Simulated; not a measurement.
# Run report: C₈N, single-point calculation (part 2 of 2)

C₈N (slab, 18 atoms in the cell); DFT PBE+D3(BJ), scalar-relativistic, plane waves, PAW, PAW set soft_1, no spin polarisation; cutoff 420 eV, 6×6×1 k-mesh, Gaussian smearing of 0.05 eV. The structure derives from a Materials Project entry.

Geometry of the input (Å; fractional positions):
```
4.9299  0.0000  0.0000
-0.0082  4.4133  0.0000
0.0000  0.0000  23.6150
C  0.3746  0.7405  0.1694
C  0.8746  0.7405  0.1694
C  0.1244  0.6366  0.1924
C  0.6244  0.6366  0.1924
C  0.1241  0.4291  0.2385
C  0.6241  0.4291  0.2385
C  0.3739  0.3252  0.2616
C  0.8739  0.3252  0.2616
C  0.3735  0.1127  0.3077
C  0.8735  0.1127  0.3077
C  0.1234  0.0073  0.3297
C  0.6234  0.0073  0.3297
C  0.1230  0.7810  0.3756
C  0.6230  0.7810  0.3756
C  0.3728  0.6827  0.3945
C  0.8728  0.6827  0.3945
N  0.7478  1.1827  0.5088
N  0.7478  1.1827  0.5554
```

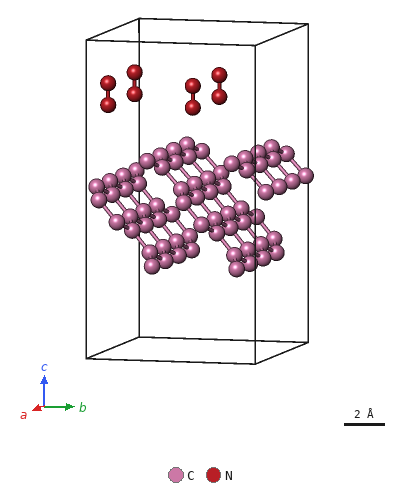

The structure as given in the input (ball-and-stick view of the 2 × 2 repeat of the cell, with the vacuum cut short, seen slightly off an axis). An atom can appear more than once, as a periodic image.

## What the program printed, continued
```
SCF iter   1: F=—  HF=-4780.612931 eV  |F-HF|=—  |Δ(HF+E_count)|=         —  Δρ=7.18e-2  dr2=2.77e1  ethr=3.10e-3  p=-0.000 e·Å  D=-9.94e-8 V/Å  ΔV_dip=0.00 eV  dr2_dipole=2.19e0  V_vac-E_F(+/−)=8.69/8.69 eV  ⟨swp⟩=8.5  Hψ=5641  notcnv=0  defer=118
efield: sawtooth ramp at fractional position 0.8424 (placed from the atoms, in the widest stretch of the axis that holds none; the zero of the levels goes with the place), width 0.0400; the density the first Hamiltonian is built on has a dipole p = -0.000 e·Å; the dipole correction subtracts the counter field D = -9.94e-8 V/Å, which shifts the + side's vacuum level by +0.00 eV against the − side's; the planar-averaged density in the ramp window peaks in size at 2.9e-7 e/Å³
preconditioner: auto → LDOS  [metal: Δε(μ)=0.015 eV  Ē_g=14.014 eV  σ=0.050 eV  W_gap=0.17  n_scr=70 (ndim 8)  ℏωp=13.9 eV  f_vac=0.569  D(μ)=16.92/eV (n_scr^D=122)  β→1.0]
SCF iter   2: F=—  HF=-4772.528683 eV  |F-HF|=—  |Δ(HF+E_count)|=    8.08e0  Δρ=2.47e-2  dr2=3.55e0  ethr=3.10e-3  p=0.213 e·Å  D=7.51e-2 V/Å  ΔV_dip=-1.77 eV  dr2_dipole=1.39e-1  V_vac-E_F(+/−)=6.28/8.06 eV  ⟨swp⟩=3.2  Hψ=2697  notcnv=0  defer=215
SCF iter   3: F=—  HF=-4772.072381 eV  |F-HF|=—  |Δ(HF+E_count)|=   4.56e-1  Δρ=9.84e-3  dr2=1.12e0  ethr=3.10e-3  p=0.031 e·Å  D=1.11e-2 V/Å  ΔV_dip=-0.26 eV  dr2_dipole=1.06e-1  V_vac-E_F(+/−)=7.31/7.57 eV  ⟨swp⟩=3.1  Hψ=2248  notcnv=0  defer=183
SCF iter   4: F=—  HF=-4771.969981 eV  |F-HF|=—  |Δ(HF+E_count)|=   1.02e-1  Δρ=6.86e-3  dr2=4.88e-1  ethr=1.51e-3  p=0.106 e·Å  D=3.73e-2 V/Å  ΔV_dip=-0.88 eV  dr2_dipole=1.75e-2  V_vac-E_F(+/−)=6.32/7.21 eV  ⟨swp⟩=2.1  Hψ=1720  notcnv=0  defer=185
SCF iter   5: F=—  HF=-4771.925780 eV  |F-HF|=—  |Δ(HF+E_count)|=   4.42e-2  Δρ=5.72e-3  dr2=3.48e-1  ethr=6.60e-4  p=0.110 e·Å  D=3.86e-2 V/Å  ΔV_dip=-0.91 eV  dr2_dipole=4.62e-2  V_vac-E_F(+/−)=5.91/6.82 eV  ⟨swp⟩=2.0  Hψ=1089  notcnv=0  defer=192
SCF iter   6: F=—  HF=-4771.949083 eV  |F-HF|=—  |Δ(HF+E_count)|=   2.33e-2  Δρ=8.47e-3  dr2=6.42e-1  ethr=4.70e-4  p=0.052 e·Å  D=1.84e-2 V/Å  ΔV_dip=-0.43 eV  dr2_dipole=3.24e-2  V_vac-E_F(+/−)=6.09/6.53 eV  ⟨swp⟩=2.3  Hψ=2171  notcnv=0  defer=199
SCF iter   7: F=—  HF=-4771.879905 eV  |F-HF|=—  |Δ(HF+E_count)|=   6.92e-2  Δρ=3.58e-3  dr2=1.61e-1  ethr=4.70e-4  p=0.068 e·Å  D=2.39e-2 V/Å  ΔV_dip=-0.56 eV  dr2_dipole=3.28e-2  V_vac-E_F(+/−)=5.77/6.34 eV  ⟨swp⟩=2.0  Hψ=1759  notcnv=0  defer=199
SCF iter   8: F=—  HF=-4771.864554 eV  |F-HF|=—  |Δ(HF+E_count)|=   1.54e-2  Δρ=1.88e-3  dr2=3.27e-2  ethr=2.18e-4  p=0.040 e·Å  D=1.42e-2 V/Å  ΔV_dip=-0.33 eV  dr2_dipole=2.05e-3  V_vac-E_F(+/−)=5.85/6.18 eV  ⟨swp⟩=2.0  Hψ=1346  notcnv=0  defer=210
SCF iter   9: F=—  HF=-4771.864862 eV  |F-HF|=—  |Δ(HF+E_count)|=   3.08e-4  Δρ=8.44e-4  dr2=5.95e-3  ethr=4.42e-5  p=0.044 e·Å  D=1.56e-2 V/Å  ΔV_dip=-0.37 eV  dr2_dipole=8.25e-4  V_vac-E_F(+/−)=5.83/6.20 eV  ⟨swp⟩=1.9  Hψ=917  notcnv=0  defer=210
SCF iter  10: F=—  HF=-4771.865939 eV  |F-HF|=—  |Δ(HF+E_count)|=   1.08e-3  Δρ=5.81e-4  dr2=3.56e-3  ethr=8.04e-6  p=0.052 e·Å  D=1.83e-2 V/Å  ΔV_dip=-0.43 eV  dr2_dipole=7.79e-4  V_vac-E_F(+/−)=5.84/6.27 eV  ⟨swp⟩=2.2  Hψ=1114  notcnv=0  defer=210
SCF iter  11: F=—  HF=-4771.865832 eV  |F-HF|=—  |Δ(HF+E_count)|=   1.07e-4  Δρ=3.49e-4  dr2=1.40e-3  ethr=4.82e-6  p=0.060 e·Å  D=2.12e-2 V/Å  ΔV_dip=-0.50 eV  dr2_dipole=1.80e-4  V_vac-E_F(+/−)=5.82/6.32 eV  ⟨swp⟩=2.0  Hψ=1288  notcnv=0  defer=210
SCF iter  12: F=—  HF=-4771.865783 eV  |F-HF|=—  |Δ(HF+E_count)|=   4.90e-5  Δρ=1.63e-4  dr2=1.80e-4  ethr=1.90e-6  p=0.062 e·Å  D=2.20e-2 V/Å  ΔV_dip=-0.52 eV  dr2_dipole=2.39e-6  V_vac-E_F(+/−)=5.82/6.34 eV  ⟨swp⟩=2.5  Hψ=1354  notcnv=0  defer=210
SCF iter  13: F=—  HF=-4771.865774 eV  |F-HF|=—  |Δ(HF+E_count)|=   8.65e-6  Δρ=7.77e-5  dr2=3.74e-5  ethr=2.44e-7  p=0.062 e·Å  D=2.18e-2 V/Å  ΔV_dip=-0.51 eV  dr2_dipole=3.34e-6  V_vac-E_F(+/−)=5.83/6.34 eV  ⟨swp⟩=2.4  Hψ=1408  notcnv=0  defer=210
SCF iter  14: F=—  HF=-4771.865912 eV  |F-HF|=—  |Δ(HF+E_count)|=   1.38e-4  Δρ=3.42e-5  dr2=1.63e-5  ethr=5.06e-8  p=0.062 e·Å  D=2.18e-2 V/Å  ΔV_dip=-0.52 eV  dr2_dipole=1.82e-6  V_vac-E_F(+/−)=5.83/6.35 eV  ⟨swp⟩=2.2  Hψ=1289  notcnv=0  defer=210
SCF iter  15: F=—  HF=-4771.865913 eV  |F-HF|=—  |Δ(HF+E_count)|=   7.52e-7  Δρ=2.19e-5  dr2=6.90e-6  ethr=2.20e-8  p=0.062 e·Å  D=2.18e-2 V/Å  ΔV_dip=-0.51 eV  dr2_dipole=7.00e-7  V_vac-E_F(+/−)=5.83/6.35 eV  ⟨swp⟩=1.1  Hψ=896  notcnv=0  defer=210
SCF iter  16: F=—  HF=-4771.865913 eV  |F-HF|=—  |Δ(HF+E_count)|=   4.01e-7  Δρ=2.16e-5  dr2=3.56e-6  ethr=9.33e-9  p=0.062 e·Å  D=2.17e-2 V/Å  ΔV_dip=-0.51 eV  dr2_dipole=2.28e-7  V_vac-E_F(+/−)=5.83/6.34 eV  ⟨swp⟩=2.0  Hψ=1466  notcnv=0  defer=210
SCF iter  17: F=—  HF=-4771.865913 eV  |F-HF|=—  |Δ(HF+E_count)|=   3.93e-7  Δρ=7.72e-6  dr2=6.83e-7  ethr=4.82e-9  p=0.062 e·Å  D=2.17e-2 V/Å  ΔV_dip=-0.51 eV  dr2_dipole=3.04e-8  V_vac-E_F(+/−)=5.83/6.34 eV  ⟨swp⟩=2.0  Hψ=1506  notcnv=0  defer=210
SCF iter  18: F=-4771.865913 eV  HF=-4771.865913 eV  |F-HF|=4.63e-8  |Δ(HF+E_count)|=   7.89e-8  Δρ=2.28e-6  dr2=6.27e-8  ethr=1.35e-10  p=0.062 e·Å  D=2.17e-2 V/Å  ΔV_dip=-0.51 eV  dr2_dipole=4.62e-9  V_vac-E_F(+/−)=5.83/6.34 eV  ⟨swp⟩=31.6  Hψ=12378  notcnv=0
SCF 1 converged in 18 iterations: F = -4771.865913 eV  dr2 = 6.27e-8
  greatest PAW one-centre occupation: 0.859 electrons in one spin orbital (limit 2), on the N atom at site 17 (counted from 0), in its partial waves of l = 0
WARN: The output density's exchange-correlation potential varies sharply where the density is thin. Do not read a vacuum level from v_tot or v_xc, or from such a field of the output density. On a cell that repeats whose density bears no net charge and no dipole along the vacuum's axis use v_es (v_loc + v_h of the components); under efield.dipole_correction with no amplitude use v_es + v_field, which holds any external_charges[].barrier, or the levels of the report's work_function block, which leave it out; under a non-zero efield.amplitude the vacuum is tilted and has no level; on a cell that repeats and bears such a dipole with no correction it is tilted too, and efield.dipole_correction with no amplitude gives each side of its ramp a level where efield: is served; in a cell that repeats whose density bears a net charge (total_charge, or a fill off its count) it is curved and has none; of a slab under crystal.periodic whose density bears no net charge use v_es, which has a level on each side, short of where the two are joined; of another it falls or rises all the way out and has none; of a slab beside external_charges read slab_vacuum_level instead, which it has where they leave it neutral. The grid or the basis barely resolves most such structure, and the values can differ between equally converged runs; as a rule a tighter scf.convergence.dr2_threshold does not remove it. Where the density itself ripples (under the LDA too) a higher basis.ecutwfc lessens it. The files hold the spikes' plane waves up to the density's cutoff. Files: v_tot_of_output_density and the like, and their columns of v_z.tsv (output.write_potential); v_xc_of_output_density and the like, and their columns of v_comp_z.tsv (output.write_potential_components). Measured: with its Gaussian average of σ = 0.25 Å subtracted twice, the exchange-correlation potential is over 0.1 eV at 1483 of the grid points where the equally averaged density (valence and model cores) is under 1e-3 e/Å³, and 1.31 eV at the most among them, at an averaged density of 9.6e-4 e/Å³. The input density's (outcome.potential() and, of a run that writes arrays, v_tot and v_xc) is over 0.1 eV, so measured, at 1534 points of its own thin density, 1.31 eV at the most. See output.write_potential in the manual, Limitations
SCF converged after 18 iterations
Free energy (F): -4771.865913 eV
Harris-Foulkes:  -4771.865913 eV  (|F-HF|=4.63e-8)
Internal energy: -4771.841971 eV  (E = F + TS)
E sigma→0 (E₀):  -4771.853942 eV
Entropy (-TS):   -0.023942 eV (-1.330 meV/atom)
Fermi energy:    -2.142083 eV
Dipole field:    D = 0.021743 V/Å  (p = 0.061738 e·Å, saw-weighted, corrected)
Work function:   Φ+ = 5.8293 eV   Φ− = 6.3427 eV
Levels:          The Fermi level and band energies are counted from a zero that moves with the ramp; work functions are not
--- Per-component energies (eV) ---
  E_band       = -780.904316
  E_kinetic    = 1637.516093
  E_local      = -38429.105299  (includes V_loc(G=0)·N_el)
  E_nonlocal   = 455.330489
  E_hartree    = 18386.779188
  E_xc         = -855.800689
  E_vxc        = -1055.935597  (∫ρ·V_xc dr)
  E_paw        = -1855.759051  (= ΣΔE_a)
  E_vpaw       = -163.987361  (= ΣTr[D̂ρ^β])
  E_aug_tail   = 0.001895  (compensation charges beyond the density's cutoff)
  E_efield     = 0.000671  (sawtooth field / dipole correction)
  E_vefield    = 1.716216  (∫n·V_field dr)
  E_ewald      = 15891.162701
  E_disp       = -1.967968  (pairwise vdW)
  E_smearing   = -0.023942  (= −TS)
  E_closure    = -0.000000  (closes the sum)
  Σ components = -4771.865913   (vs F -4771.865913, Δ=0.00e0)
--- Forces (eV/Å), atoms counted from 1 ---
  atom   1  C     -0.00667304    -1.19079678     1.55236018
  atom   2  C      0.00761732    -1.19332993     1.55323317
  atom   3  C      0.00011279     1.86480508    -2.30102869
  atom   4  C     -0.00163528     1.87420664    -2.31236963
  atom   5  C      0.00077823    -0.83690824     0.99297871
  atom   6  C     -0.00050603    -0.83677319     0.99241689
  atom   7  C      0.00008623     0.15567101    -0.21751962
  atom   8  C     -0.00003739     0.15456351    -0.21683097
  atom   9  C     -0.01189957    -0.03445111     0.01464500
  atom  10  C      0.01320720    -0.02683632     0.01345950
  atom  11  C     -0.00769513     0.04564454    -0.04922359
  atom  12  C      0.00645829     0.02751139    -0.02598216
  atom  13  C     -0.00124799    -0.00445544     0.00657683
  atom  14  C     -0.00333877    -0.09207556     0.07729493
  atom  15  C     -0.02816156     0.01140700     0.02313692
  atom  16  C      0.03983940     0.07361722    -0.04545287
  atom  17  N     -0.01092926    -0.00451144    -0.37906614
  atom  18  N      0.00405683     0.01272242     0.32130304
  max |Σ_I F_I| component: 6.85e-5 eV/Å
--- Band table (eV; the first three rows and the last of 20) ---
  k-point 0: bands = ["-24.7270", "-21.1895", "-20.0563", "-18.4155", "-16.9375", "-16.9068", "-16.5697", "-16.2236", "-15.4116", "-14.2786", "-14.2420", "-13.1572", "-12.8237", "-12.7498", "-10.2231", "-10.0360", "-9.7518", "-9.4694", "-8.6618", "-8.4130", "-8.2379", "-8.1286", "-8.0963", "-8.0457", "-7.4002", "-7.0618", "-6.9510", "-6.7564", "-6.3363", "-5.3006", "-5.2163", "-4.2640", "-4.2364", "-3.8442", "-2.7048", "-2.4553", "-2.2201", "-1.8425", "-1.5733", "-1.0810", "-0.3283", "0.0130", "0.5357", "1.0391", "1.5553", "1.6392", "2.9724", "3.3681", "3.7170", "3.8280", "4.4518", "4.6168", "5.4406", "5.5290", "5.8619"]
  k-point 1: bands = ["-24.7262", "-21.1432", "-20.0568", "-18.4568", "-16.9022", "-16.8756", "-16.6049", "-16.2262", "-15.4115", "-14.3031", "-14.2707", "-13.1544", "-12.8465", "-12.7731", "-10.2046", "-10.0324", "-9.7536", "-9.4652", "-9.0040", "-8.6517", "-8.2287", "-8.1255", "-8.1221", "-7.8047", "-7.4005", "-7.0465", "-6.8386", "-6.5754", "-6.3422", "-5.2213", "-5.1123", "-4.4367", "-4.3794", "-3.8766", "-2.7109", "-2.4466", "-2.2106", "-1.8214", "-1.5778", "-1.1143", "-0.1150", "0.2307", "0.6675", "1.1000", "1.5615", "1.5714", "3.1538", "3.6148", "3.8068", "4.0087", "4.3420", "4.9177", "5.5601", "5.7839", "6.0905"]
  k-point 2: bands = ["-24.7244", "-21.0402", "-20.0679", "-18.5408", "-16.8240", "-16.8092", "-16.6719", "-16.2379", "-15.4166", "-14.3506", "-14.3301", "-13.1519", "-12.8903", "-12.8187", "-10.1602", "-10.0286", "-9.7578", "-9.5513", "-9.4574", "-8.6313", "-8.2097", "-8.1862", "-8.1192", "-7.9083", "-7.4015", "-7.0274", "-6.7932", "-6.3540", "-6.0926", "-5.2311", "-4.7097", "-4.6773", "-4.6256", "-3.9756", "-2.7072", "-2.4425", "-2.1752", "-1.8005", "-1.6539", "-1.1367", "0.2573", "0.6580", "0.9487", "1.2181", "1.4530", "1.5807", "3.4663", "3.8134", "4.3755", "4.7149", "4.9621", "5.4127", "5.6451", "5.8780", "6.1286"]
  k-point 19: bands = ["-24.7227", "-19.8969", "-19.8945", "-19.0069", "-19.0048", "-17.5471", "-17.5450", "-15.7361", "-15.7346", "-12.6865", "-12.6843", "-11.3360", "-11.3332", "-10.9730", "-10.9716", "-10.0213", "-9.9164", "-9.9136", "-9.2061", "-9.2035", "-8.5016", "-8.5006", "-8.4109", "-8.4085", "-8.2029", "-8.1607", "-7.3337", "-7.3331", "-6.8264", "-6.7050", "-6.6377", "-4.6993", "-4.6913", "-3.1308", "-3.1298", "-2.2565", "-2.2490", "-2.1251", "-2.1204", "0.1006", "0.1050", "1.3911", "1.4261", "2.2933", "2.3066", "4.4695", "4.4867", "5.3104", "5.4768", "5.8922", "5.9311", "5.9633", "6.2393", "6.2665", "6.7635"]
```

## Key numbers

| quantity | value |
| --- | --- |
| outcome | converged |
| electrons treated | 74 |
| free energy | −4771.8659 eV |
| work function, top face | 5.83 eV |
| work function, bottom face | 6.34 eV |
| Fermi energy | −2.142 eV |
| gap on the k-point mesh | none (metallic) |
| work function (upper face) | 5.83 eV |
| largest force (length of the vector) | 2.977 eV/Å |
| hardware | 1 thread of Arm Neoverse V2, 24 GiB of memory available, shared host |
| wall time | 97 s |
| peak memory | 0.76 GiB |

Warnings of the run: the exchange-correlation potential is rough where the density is thin.
